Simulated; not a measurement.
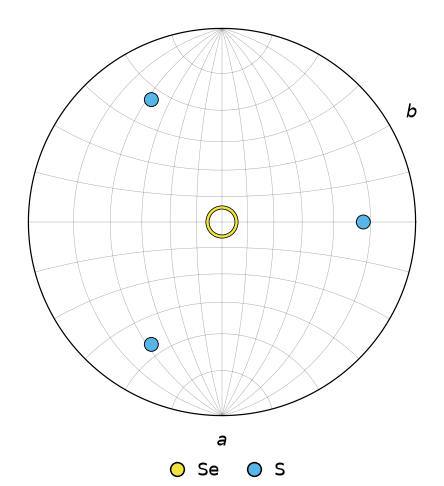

Crystal: Zn₂SeS, the input geometry of an electronic-structure calculation (not necessarily at equilibrium). Directions from one zinc atom at (1/3, 2/3, 0.170) to its bonded neighbours, in stereographic projection down c (filled: above the plane of the page or in it, open: below). Symmetry computed with spglib at a tolerance of 0.002 Å; standard conventional cell.

Neighbours are counted up to 2.95 Å for Se, 2.77 Å for S.

```cif
data_structure
_symmetry_space_group_name_H-M 'P 1'
_symmetry_Int_Tables_number 1
_cell_length_a 3.9075
_cell_length_b 3.9075
_cell_length_c 19.1510
_cell_angle_alpha 90.000
_cell_angle_beta 90.000
_cell_angle_gamma 120.000
_cell_volume 253.23
loop_
_atom_site_label
_atom_site_type_symbol
_atom_site_fract_x
_atom_site_fract_y
_atom_site_fract_z
_atom_site_occupancy
Zn1 Zn 0.66667 0.33333 0.32959 1
Zn2 Zn 0.33333 0.66667 0.17029 1
Se1 Se 0.33333 0.66667 0.04214 1
S1 S 0.66667 0.33333 0.20798 1
Zn3 Zn 0.33333 0.66667 0.66292 1
Zn4 Zn 0.00000 0.00000 0.50362 1
Se2 Se 0.00000 0.00000 0.37547 1
S2 S 0.33333 0.66667 0.54132 1
Zn5 Zn 0.00000 0.00000 0.99626 1
Zn6 Zn 0.66667 0.33333 0.83696 1
Se3 Se 0.66667 0.33333 0.70881 1
S3 S 0.00000 0.00000 0.87465 1
```

How many neighbours are there, and at what angles?

4: 3 S at 2.37 Å, 1 Se at 2.45 Å. Angles between bonds: 108° (3×), 111° (3×).

What is the site's symmetry in the crystal?

Point group 3m (C3v), order 6: one threefold axis, three mirror planes. In R3m (No. 160, hexagonal axes) this is Wyckoff position 3a.

The PBE single point behind this (4 atoms in its input) took 13 s (wall time) on one thread (processor not recorded). Launch command: `dft run input.yaml --threads 1 --pin off --max-ram 1228MiB --backend cpu --events-out ev --progress --plain --runs-dir out`. The program was a development build.
